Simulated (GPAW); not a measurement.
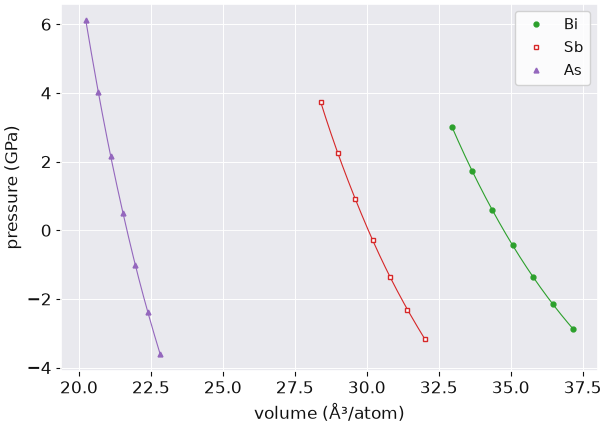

The picture above shows the pressure against volume, with one curve for each element, for As, Bi and Sb (all in space group R-3m (No. 166)).

Computed with GPAW 26.7.0: PAW DFT in plane waves, on a grid or in atomic orbitals, no spin polarisation; energies at scaled volumes of the given cell, shape and fractions fixed, counted from the fit's minimum, third-order Birch-Murnaghan fit. Level: PBEsol.

- occupations: Fermi–Dirac
- smearing width: 0.05 eV
- potentials: PAW data sets made by gpaw setup for the functional
- wave cutoff: 600 eV

Settings that differ: Bi: k mesh 7×7×7; Sb: k mesh 8×8×8; As: k mesh 9×9×9.

Q: Order the curves by fitted equilibrium volume, smallest first.

A: As 21.669, Sb 30.070, Bi 34.772 Å³/atom.

Q: Order the curves by fitted bulk modulus, smallest first.

A: Bi 50.0, Sb 57.6, As 77.6 GPa.

Keep in mind: spin-orbit coupling left out, heavy elements (Bi); the atomic fractions, and in a volume scan the shape, are frozen while scaling, which makes layered, chain and framework solids too stiff.

The computed values:

Bi:
```csv
volume (Å³/atom),pressure (GPa)
32.97,3.00
33.67,1.72
34.37,0.58
35.07,-0.44
35.77,-1.35
36.47,-2.16
37.17,-2.88
```

Sb:
```csv
volume (Å³/atom),pressure (GPa)
28.39,3.75
29.00,2.24
29.60,0.91
30.21,-0.29
30.81,-1.36
31.41,-2.31
32.02,-3.17
```

As:
```csv
volume (Å³/atom),pressure (GPa)
20.24,6.11
20.67,4.04
21.10,2.17
21.53,0.50
21.96,-1.02
22.39,-2.38
22.82,-3.61
```

Run times: 3 timed runs behind this (PBEsol equation of state; inputs of 2 atoms) took 53 s to 7.3 min of wall time each, on 1 to 4 threads or MPI ranks of various Arm Neoverse and Intel Xeon processors. The hosts were shared with other jobs.
